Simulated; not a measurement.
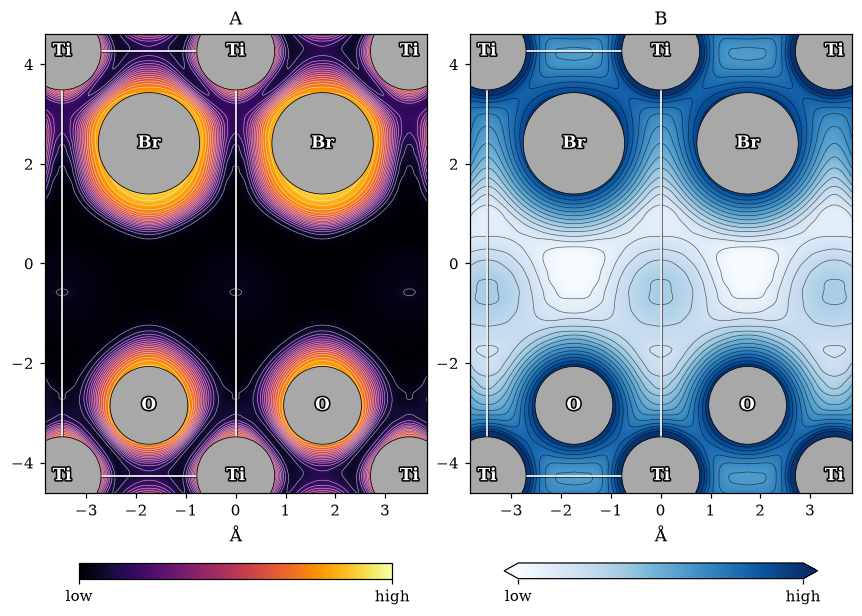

TiBrO: 2 fields on the (010) plane of the conventional cell, with unlabelled colour scales. Grey discs cover the atomic cores.

Space group Pmmn; not relaxed (largest force 0.4 eV/Å); computed without spin polarisation.

Theory: DFT PBE, scalar-relativistic, plane waves, PAW.

> Match the panels to the quantities (electron localisation function and valence pseudo-density).

Panel A: electron localisation function. Panel B: valence pseudo-density. From the grid: Ti–Br (2.54 Å): ρ at the midpoint is about 0.41 e/Å³; the ELF is about 0.50 at the midpoint. Ti–O (2.24 Å): ρ is about 0.34 e/Å³ halfway; the ELF peaks at about 0.80 in the valence shell of O, 0.6 Å from its nucleus, and is about 0.15 at the midpoint: no localised pair shows between them.

Timing: the PBE single point behind this (6 atoms in its input) took 22 s of wall time on one thread of Intel Xeon at 2.8 GHz (Skylake/Cascade Lake), with a peak memory of 0.6 GiB. The host was shared with other jobs. The program was a development build.
